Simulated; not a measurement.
# Geometry relaxation, with input and output: Ta6MoN8 (part 2 of 2)

Continued. System: Ta6MoN8 (defect cell, 15 atoms in the cell). Method: DFT PBE, scalar-relativistic, plane waves, PAW, no spin polarisation; cutoff 420 eV, 4×5×5 k-mesh, Gaussian smearing of 0.1 eV. The structure derives from an entry of the Crystallography Open Database. It belongs to a series of runs on one base structure; here: Mo on a Ta site beside a Ta vacancy, charge +0, atoms relaxed.

Geometry of the input (Å; fractional positions):
```
0.0000  0.0000  5.7955
-2.9502  -5.1099  0.0000
5.9004  0.0000  0.0000
Mo 0.2500  0.1667  0.8333
Ta 0.2500  0.1667  0.3333
Ta 0.7500  0.1667  0.3333
Ta 0.2500  0.6667  0.8333
Ta 0.7500  0.6667  0.8333
Ta 0.2500  0.6667  0.3333
Ta 0.7500  0.6667  0.3333
N  0.0000  0.0000  0.5000
N  0.5000  0.0000  0.5000
N  0.0000  0.0000  0.0000
N  0.5000  0.0000  0.0000
N  0.0000  0.5000  0.5000
N  0.5000  0.5000  0.5000
N  0.0000  0.5000  -0.0000
N  0.5000  0.5000  -0.0000
```

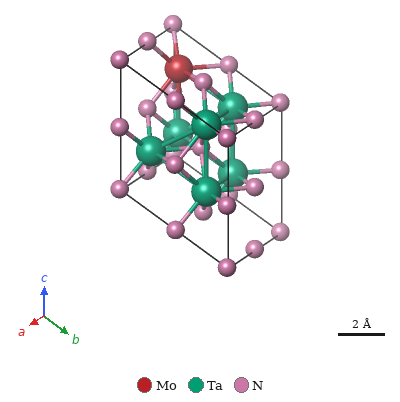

Figure 1. The geometry at step 3 of the log (ball-and-stick view of the cell of the calculation, seen slightly off an axis).

### What the program printed, continued
```
SCF iter   1: F=—  HF=-67634.797142 eV  |F-HF|=—  |Δ(HF+E_count)|=         —  Δρ=5.57e-4  dr2=1.10e-3  ethr=5.17e-6  ⟨swp⟩=2.1  Hψ=1407  notcnv=0
preconditioner: auto → LDOS  [metal: Δε(μ)=0.026 eV  Ē_g=9.021 eV  σ=0.100 eV  W_gap=0.14  n_scr=58 (ndim 8)  ℏωp=24.5 eV  f_vac=0.016  D(μ)=10.54/eV (n_scr^D=108)  β→1.0]
SCF iter   2: F=—  HF=-67634.796932 eV  |F-HF|=—  |Δ(HF+E_count)|=   2.09e-4  Δρ=4.47e-4  dr2=5.95e-4  ethr=8.31e-7  ⟨swp⟩=2.1  Hψ=1483  notcnv=0
SCF iter   3: F=—  HF=-67634.796863 eV  |F-HF|=—  |Δ(HF+E_count)|=   6.92e-5  Δρ=1.04e-4  dr2=1.93e-5  ethr=4.51e-7  ⟨swp⟩=2.0  Hψ=1255  notcnv=0
SCF iter   4: F=—  HF=-67634.796864 eV  |F-HF|=—  |Δ(HF+E_count)|=   1.26e-6  Δρ=4.61e-5  dr2=3.85e-6  ethr=1.46e-8  ⟨swp⟩=2.3  Hψ=1206  notcnv=0
SCF iter   5: F=—  HF=-67634.796866 eV  |F-HF|=—  |Δ(HF+E_count)|=   1.11e-6  Δρ=2.32e-5  dr2=1.14e-6  ethr=2.92e-9  ⟨swp⟩=2.0  Hψ=1215  notcnv=0
SCF iter   6: F=-67634.796866 eV  HF=-67634.796866 eV  |F-HF|=1.10e-7  |Δ(HF+E_count)|=   2.24e-7  Δρ=9.22e-6  dr2=2.25e-7  ethr=5.63e-10  ⟨swp⟩=16.7  Hψ=6628  notcnv=0
SCF 5 converged in 6 iterations: F = -67634.796866 eV  dr2 = 2.25e-7
relax step   5: F+E_penalty+E_count = -67634.79686570 eV  Δ(F+E_penalty+E_count) = -1.242e-3 eV  max|allowed force component| = 9.867e-3 eV/Å  Δτ_max = 0.0072 Å  (6 SCF iters, dr2 threshold 7.43e-7 eV, accepted)
iter 1 solved again at ethr=1.69e-10 eV; its pass at ethr=3.10e-3 eV (dr2=2.22e-7 eV) is discarded
SCF iter   1: F=—  HF=-67634.796809 eV  |F-HF|=—  |Δ(HF+E_count)|=         —  Δρ=9.24e-6  dr2=2.23e-7  ethr=1.69e-10  ⟨swp⟩=1.0  Hψ=1960  notcnv=0
preconditioner: auto → LDOS  [metal: Δε(μ)=0.027 eV  Ē_g=9.022 eV  σ=0.100 eV  W_gap=0.15  n_scr=58 (ndim 8)  ℏωp=24.5 eV  f_vac=0.016  D(μ)=10.57/eV (n_scr^D=108)  β→1.0]
SCF iter   2: F=—  HF=-67634.796866 eV  |F-HF|=—  |Δ(HF+E_count)|=   5.64e-5  Δρ=6.30e-6  dr2=1.30e-7  ethr=1.69e-10  ⟨swp⟩=2.0  Hψ=1100  notcnv=0
SCF iter   3: F=-67634.796866 eV  HF=-67634.796866 eV  |F-HF|=3.78e-8  |Δ(HF+E_count)|=   5.97e-9  Δρ=4.65e-6  dr2=5.43e-8  ethr=7.58e-11  ⟨swp⟩=9.0  Hψ=5171  notcnv=0
SCF 6 converged in 3 iterations: F = -67634.796866 eV  dr2 = 5.43e-8
relax step   6: F+E_penalty+E_count = -67634.79686580 eV  Δ(F+E_penalty+E_count) = -1.016e-7 eV  max|allowed force component| = 9.850e-3 eV/Å  Δτ_max = 0.0000 Å  (3 SCF iters, accepted)
SCF converged after 3 iterations
Free energy (F): -67634.796866 eV
Harris-Foulkes:  -67634.796866 eV  (|F-HF|=3.78e-8)
Internal energy: -67634.744016 eV  (E = F + TS)
E sigma→0 (E₀):  -67634.770441 eV
Entropy (-TS):   -0.052849 eV (-3.523 meV/atom)
Fermi energy:    17.156996 eV
--- Per-component energies (eV) ---
  E_band       = -652.323673
  E_kinetic    = 3673.014403
  E_local      = -6089.975420  (includes V_loc(G=0)·N_el)
  E_nonlocal   = 589.165233
  E_hartree    = 2106.771921
  E_xc         = -1975.192835
  E_vxc        = -2065.010898  (∫ρ·V_xc dr)
  E_paw        = -54597.204576  (= ΣΔE_a)
  E_vpaw       = -973.064652  (= ΣTr[D̂ρ^β])
  E_aug_tail   = 0.001667  (compensation charges beyond the density's cutoff)
  E_ewald      = -11341.324410
  E_smearing   = -0.052849  (= −TS)
  E_closure    = 0.000000  (closes the sum)
  Σ components = -67634.796866   (vs F -67634.796866, Δ=0.00e0)
--- Forces (eV/Å), atoms counted from 1 ---
  atom   1  Mo     0.00000000    -0.00000000    -0.00000000
  atom   2  Ta    -0.00000000    -0.00984975     0.00000000
  atom   3  Ta     0.00000000     0.00936451     0.00000000
  atom   4  Ta    -0.00853013     0.00492487     0.00000000
  atom   5  Ta     0.00810990    -0.00468226     0.00000000
  atom   6  Ta     0.00853013     0.00492487     0.00000000
  atom   7  Ta    -0.00810990    -0.00468226     0.00000000
  atom   8  N     -0.00256724     0.00148219    -0.00525070
  atom   9  N     -0.00256724     0.00148219     0.00525070
  atom  10  N      0.00256724     0.00148219    -0.00525070
  atom  11  N      0.00256724     0.00148219     0.00525070
  atom  12  N      0.00000000     0.00000000     0.00391412
  atom  13  N      0.00000000     0.00000000    -0.00391412
  atom  14  N     -0.00000000    -0.00296439    -0.00525070
  atom  15  N     -0.00000000    -0.00296439     0.00525070
  max |Σ_I F_I| component: 2.03e-16 eV/Å
--- Band table (eV; the first three rows and the last of 10) ---
  k-point 0: bands = ["-51.6204", "-51.5645", "-51.5645", "-51.0662", "-51.0102", "-51.0102", "-44.4189", "-18.6728", "-18.6728", "-18.5981", "-18.5314", "-18.4260", "-18.3752", "-18.3752", "-18.3075", "-18.3075", "-18.1193", "-17.9666", "-17.7401", "-17.7401", "-17.7267", "-17.7267", "-17.5824", "-17.4676", "-17.4676", "-17.4321", "-17.2425", "-17.2425", "0.2626", "1.8486", "2.2610", "2.3722", "2.3722", "2.4423", "2.4423", "2.5430", "8.8309", "9.5383", "9.5383", "10.0216", "10.5657", "10.5657", "10.7015", "11.7756", "11.7756", "11.8620", "11.9171", "12.2162", "12.2162", "12.4485", "13.0197", "13.0197", "13.2439", "13.2439", "13.3575", "14.4324", "14.4324", "14.5215", "14.6345", "14.6345", "14.7375", "14.7375", "14.9557", "15.9189", "17.1054", "17.2485", "17.2485", "18.2887", "18.2887", "19.6965", "19.6965", "19.7352", "20.3129", "20.3352", "20.4542", "20.4542", "20.7840", "20.8517", "20.8517", "21.2185", "21.2185"]
  k-point 1: bands = ["-51.6163", "-51.5686", "-51.5645", "-51.0620", "-51.0145", "-51.0102", "-44.4190", "-18.6518", "-18.6277", "-18.5416", "-18.5166", "-18.4269", "-18.3650", "-18.3397", "-18.3215", "-18.3076", "-18.0623", "-17.9935", "-17.8081", "-17.7701", "-17.7450", "-17.7173", "-17.5743", "-17.4768", "-17.4677", "-17.4600", "-17.3235", "-17.2575", "0.4324", "1.8867", "2.0781", "2.3636", "2.3941", "2.4294", "2.4446", "2.5339", "9.0603", "9.6830", "9.7693", "10.1297", "10.6503", "10.6632", "10.7987", "11.1822", "11.3114", "11.9987", "12.2347", "12.4928", "12.5888", "12.6664", "12.8175", "13.0780", "13.1718", "13.2712", "13.4708", "13.9529", "13.9690", "14.2855", "14.3435", "14.5774", "14.7617", "15.1446", "15.3429", "15.9152", "16.5877", "17.1302", "17.2345", "17.9804", "18.3475", "19.3756", "19.6643", "19.9724", "20.0885", "20.3619", "20.3619", "20.4796", "20.6108", "20.7539", "20.8485", "21.0077", "21.1458"]
  k-point 2: bands = ["-51.6076", "-51.5774", "-51.5645", "-51.0525", "-51.0239", "-51.0102", "-44.4191", "-18.6162", "-18.5410", "-18.4849", "-18.4577", "-18.4309", "-18.3490", "-18.3079", "-18.2879", "-18.2575", "-18.0648", "-17.9879", "-17.9709", "-17.7795", "-17.7617", "-17.6773", "-17.5568", "-17.5214", "-17.5118", "-17.4962", "-17.4677", "-17.2802", "0.8552", "1.6128", "1.9573", "2.3408", "2.4281", "2.4501", "2.4525", "2.4981", "9.5784", "9.9588", "10.1395", "10.3650", "10.4775", "10.6782", "10.9464", "11.1742", "11.2836", "11.8258", "12.3941", "12.4886", "12.5551", "12.7594", "13.0301", "13.0392", "13.1533", "13.2018", "13.3271", "13.7268", "13.8289", "14.0348", "14.1912", "14.3965", "14.6454", "15.1362", "15.7061", "16.0031", "16.1671", "17.1141", "17.1668", "17.7516", "18.2883", "18.8200", "19.2680", "19.4768", "19.5665", "19.9217", "19.9312", "20.1010", "20.3053", "20.6629", "20.8263", "20.9201", "21.0477"]
  k-point 9: bands = ["-51.6030", "-51.5807", "-51.5639", "-51.0486", "-51.0292", "-51.0109", "-44.4191", "-18.5847", "-18.5339", "-18.4715", "-18.3890", "-18.2766", "-18.2709", "-18.2547", "-18.2204", "-18.1667", "-18.0750", "-18.0127", "-17.9154", "-17.7927", "-17.7845", "-17.7428", "-17.7210", "-17.6722", "-17.6232", "-17.5364", "-17.5131", "-17.3242", "1.4388", "1.7015", "1.8443", "2.1247", "2.1817", "2.3550", "2.4714", "2.5839", "10.2197", "10.5341", "10.6839", "10.7595", "11.0149", "11.1333", "11.1626", "11.3519", "11.5005", "11.7278", "11.8580", "11.9369", "11.9498", "12.2520", "12.3781", "12.4953", "12.7330", "12.8790", "13.1285", "13.5121", "13.5544", "13.6925", "13.8305", "14.4316", "15.3270", "15.4505", "15.7012", "15.9670", "16.7084", "17.2731", "17.4113", "17.7024", "18.3502", "18.6329", "18.9849", "19.2289", "19.6367", "19.6967", "19.9841", "20.1612", "20.3730", "20.3759", "20.6818", "20.9114", "21.0408"]
--- Relaxed structure (6 steps of the walk, 6 accepted, 0 SCFs on fresh bases) ---
  F+E_penalty+E_count = -67634.79686580 eV   max|allowed force component| = 9.850e-3 eV/Å
  atoms:
    - { symbol: Mo, position: [0.25000000000000006, 0.1666666666666667, 0.8333333333333334] }
    - { symbol: Ta, position: [0.25000000000000006, 0.15913938794411164, 0.3295696939720558] }
    - { symbol: Ta, position: [0.7500000000000001, 0.1568028997647252, 0.32840144988236264] }
    - { symbol: Ta, position: [0.25000000000000006, 0.6704303060279443, 0.8408606120558885] }
    - { symbol: Ta, position: [0.7500000000000001, 0.6715985501176374, 0.8431971002352749] }
    - { symbol: Ta, position: [0.25000000000000006, 0.6704303060279442, 0.3295696939720559] }
    - { symbol: Ta, position: [0.7500000000000001, 0.6715985501176374, 0.3284014498823627] }
    - { symbol: N, position: [0.009655376840689019, -0.006601089992115888, 0.48679782001576827] }
    - { symbol: N, position: [0.49034462315931104, -0.006601089992115888, 0.48679782001576827] }
    - { symbol: N, position: [0.009655376840689024, -0.006601089992115888, 0.006601089992115907] }
    - { symbol: N, position: [0.49034462315931104, -0.006601089992115888, 0.006601089992115912] }
    - { symbol: N, position: [-0.007803811931761161, 0.5, 0.5000000000000001] }
    - { symbol: N, position: [0.5078038119317613, 0.5, 0.5000000000000001] }
    - { symbol: N, position: [0.009655376840689024, 0.5132021799842318, 0.006601089992115894] }
    - { symbol: N, position: [0.49034462315931104, 0.5132021799842318, 0.006601089992115894] }
```

### Trajectory as extended XYZ (Å, eV, eV/Å), 6 frames, from step=1 to step=6
```
15
Lattice="0.0000 0.0000 5.7955 -2.9502 -5.1099 0.0000 5.9004 0.0000 0.0000" Properties=species:S:1:pos:R:3:forces:R:3 step=1 energy=-67634.18144
Mo    4.4253   -0.8516    1.4489    0.0000   0.0000   0.0000
Ta    1.4751   -0.8516    1.4489    0.0000   2.0327   0.0000
Ta    1.4751   -0.8516    4.3467    0.0000   1.5154   0.0000
Ta    2.9502   -3.4066    1.4489    1.7604  -1.0163   0.0000
Ta    2.9502   -3.4066    4.3467    1.3123  -0.7577   0.0000
Ta    0.0000   -3.4066    1.4489   -1.7604  -1.0163   0.0000
Ta    0.0000   -3.4066    4.3467   -1.3123  -0.7577   0.0000
N     2.9502    0.0000    0.0000   -0.8083   0.4667   0.9195
N     2.9502    0.0000    2.8978   -0.8083   0.4667  -0.9195
N     0.0000    0.0000    0.0000    0.8083   0.4667   0.9195
N     0.0000    0.0000    2.8978    0.8083   0.4667  -0.9195
N     1.4751   -2.5549    0.0000    0.0000   0.0000  -0.6504
N     1.4751   -2.5549    2.8978    0.0000   0.0000   0.6504
N    -1.4751   -2.5549    0.0000    0.0000  -0.9334   0.9195
N    -1.4751   -2.5549    2.8978    0.0000  -0.9334  -0.9195
15
Lattice="0.0000 0.0000 5.7955 -2.9502 -5.1099 0.0000 5.9004 0.0000 0.0000" Properties=species:S:1:pos:R:3:forces:R:3 step=2 energy=-67634.58384
Mo    4.4253   -0.8516    1.4489    0.0000   0.0000   0.0000
Ta    1.4751   -0.8043    1.4489    0.0000  -0.8497   0.0000
Ta    1.4751   -0.7383    4.3467    0.0000  -1.8526   0.0000
Ta    2.9912   -3.4303    1.4489   -0.7359   0.4248   0.0000
Ta    3.0484   -3.4633    4.3467   -1.6044   0.9263   0.0000
Ta   -0.0410   -3.4303    1.4489    0.7359   0.4248   0.0000
Ta   -0.0982   -3.4633    4.3467    1.6044   0.9263   0.0000
N     2.8787    0.0413    0.0768    0.2084  -0.1203  -0.2664
N     2.8787    0.0413    2.8209    0.2084  -0.1203   0.2664
N     0.0715    0.0413    0.0768   -0.2084  -0.1203  -0.2664
N     0.0715    0.0413    2.8209   -0.2084  -0.1203   0.2664
N     1.4751   -2.5549   -0.0598    0.0000   0.0000   0.2667
N     1.4751   -2.5549    2.9575    0.0000   0.0000  -0.2667
N    -1.4751   -2.6374    0.0768    0.0000   0.2406  -0.2664
N    -1.4751   -2.6374    2.8209    0.0000   0.2406   0.2664
15
Lattice="0.0000 0.0000 5.7955 -2.9502 -5.1099 0.0000 5.9004 0.0000 0.0000" Properties=species:S:1:pos:R:3:forces:R:3 step=3 energy=-67634.79088
Mo    4.4253   -0.8516    1.4489    0.0000   0.0000   0.0000
Ta    1.4751   -0.8134    1.4489    0.0000  -0.0303   0.0000
Ta    1.4751   -0.7962    4.3467    0.0000  -0.1311   0.0000
Ta    2.9833   -3.4257    1.4489   -0.0262   0.0151   0.0000
Ta    2.9982   -3.4343    4.3467   -0.1136   0.0656   0.0000
Ta   -0.0331   -3.4257    1.4489    0.0262   0.0151   0.0000
Ta   -0.0480   -3.4343    4.3467    0.1136   0.0656   0.0000
N     2.8891    0.0353    0.0574    0.0367  -0.0212  -0.0258
N     2.8891    0.0353    2.8404    0.0367  -0.0212   0.0258
N     0.0611    0.0353    0.0574   -0.0367  -0.0212  -0.0258
N     0.0611    0.0353    2.8404   -0.0367  -0.0212   0.0258
N     1.4751   -2.5549   -0.0278    0.0000   0.0000  -0.2641
N     1.4751   -2.5549    2.9256    0.0000   0.0000   0.2641
N    -1.4751   -2.6254    0.0574    0.0000   0.0424  -0.0258
N    -1.4751   -2.6254    2.8404    0.0000   0.0424   0.0258
15
Lattice="0.0000 0.0000 5.7955 -2.9502 -5.1099 0.0000 5.9004 0.0000 0.0000" Properties=species:S:1:pos:R:3:forces:R:3 step=4 energy=-67634.79562
Mo    4.4253   -0.8516    1.4489    0.0000   0.0000   0.0000
Ta    1.4751   -0.8159    1.4489    0.0000   0.0936   0.0000
Ta    1.4751   -0.7988    4.3467    0.0000  -0.0507   0.0000
Ta    2.9811   -3.4244    1.4489    0.0811  -0.0468   0.0000
Ta    2.9960   -3.4330    4.3467   -0.0439   0.0254   0.0000
Ta   -0.0309   -3.4244    1.4489   -0.0811  -0.0468   0.0000
Ta   -0.0458   -3.4330    4.3467    0.0439   0.0254   0.0000
N     2.8914    0.0339    0.0559    0.0020  -0.0011   0.0071
N     2.8914    0.0339    2.8419    0.0020  -0.0011  -0.0071
N     0.0588    0.0339    0.0559   -0.0020  -0.0011   0.0071
N     0.0588    0.0339    2.8419   -0.0020  -0.0011  -0.0071
N     1.4751   -2.5549   -0.0381    0.0000   0.0000  -0.1091
N     1.4751   -2.5549    2.9358    0.0000   0.0000   0.1091
N    -1.4751   -2.6228    0.0559    0.0000   0.0023   0.0071
N    -1.4751   -2.6228    2.8419    0.0000   0.0023  -0.0071
15
Lattice="0.0000 0.0000 5.7955 -2.9502 -5.1099 0.0000 5.9004 0.0000 0.0000" Properties=species:S:1:pos:R:3:forces:R:3 step=5 energy=-67634.79687
Mo    4.4253   -0.8516    1.4489    0.0000   0.0000   0.0000
Ta    1.4751   -0.8132    1.4489    0.0000  -0.0099   0.0000
Ta    1.4751   -0.8012    4.3467    0.0000   0.0093   0.0000
Ta    2.9835   -3.4258    1.4489   -0.0085   0.0049   0.0000
Ta    2.9938   -3.4318    4.3467    0.0081  -0.0046   0.0000
Ta   -0.0333   -3.4258    1.4489    0.0085   0.0049   0.0000
Ta   -0.0437   -3.4318    4.3467   -0.0081  -0.0046   0.0000
N     2.8918    0.0337    0.0560   -0.0026   0.0015  -0.0052
N     2.8918    0.0337    2.8418   -0.0026   0.0015   0.0052
N     0.0584    0.0337    0.0560    0.0026   0.0015  -0.0052
N     0.0584    0.0337    2.8418    0.0026   0.0015   0.0052
N     1.4751   -2.5549   -0.0452    0.0000   0.0000   0.0039
N     1.4751   -2.5549    2.9430    0.0000   0.0000  -0.0039
N    -1.4751   -2.6224    0.0560    0.0000  -0.0030  -0.0052
N    -1.4751   -2.6224    2.8418    0.0000  -0.0030   0.0052
15
Lattice="0.0000 0.0000 5.7955 -2.9502 -5.1099 0.0000 5.9004 0.0000 0.0000" Properties=species:S:1:pos:R:3:forces:R:3 step=6 energy=-67634.79687
Mo    4.4253   -0.8516    1.4489    0.0000   0.0000   0.0000
Ta    1.4751   -0.8132    1.4489    0.0000  -0.0098   0.0000
Ta    1.4751   -0.8012    4.3467    0.0000   0.0094   0.0000
Ta    2.9835   -3.4258    1.4489   -0.0085   0.0049   0.0000
Ta    2.9938   -3.4318    4.3467    0.0081  -0.0047   0.0000
Ta   -0.0333   -3.4258    1.4489    0.0085   0.0049   0.0000
Ta   -0.0437   -3.4318    4.3467   -0.0081  -0.0047   0.0000
N     2.8918    0.0337    0.0560   -0.0026   0.0015  -0.0053
N     2.8918    0.0337    2.8418   -0.0026   0.0015   0.0053
N     0.0584    0.0337    0.0560    0.0026   0.0015  -0.0053
N     0.0584    0.0337    2.8418    0.0026   0.0015   0.0053
N     1.4751   -2.5549   -0.0452    0.0000   0.0000   0.0039
N     1.4751   -2.5549    2.9430    0.0000   0.0000  -0.0039
N    -1.4751   -2.6224    0.0560    0.0000  -0.0030  -0.0053
N    -1.4751   -2.6224    2.8418    0.0000  -0.0030   0.0053
```

### Summary

```tsv
quantity	value
outcome	converged
electrons treated	132
free energy	−67634.7969 eV
Fermi energy	17.157 eV
gap on the k-point mesh	none (metallic)
final volume	174.74 Å³
largest force (length of the vector) at the end	0.010 eV/Å
hardware	4 threads of Intel Xeon @ 2.60GHz (Ice Lake), 24 GiB of memory available, shared host
wall time	23 s (CPU time 86 s)
peak memory	0.7 GiB
```

Spin–orbit coupling is left out, which matters for Ta.
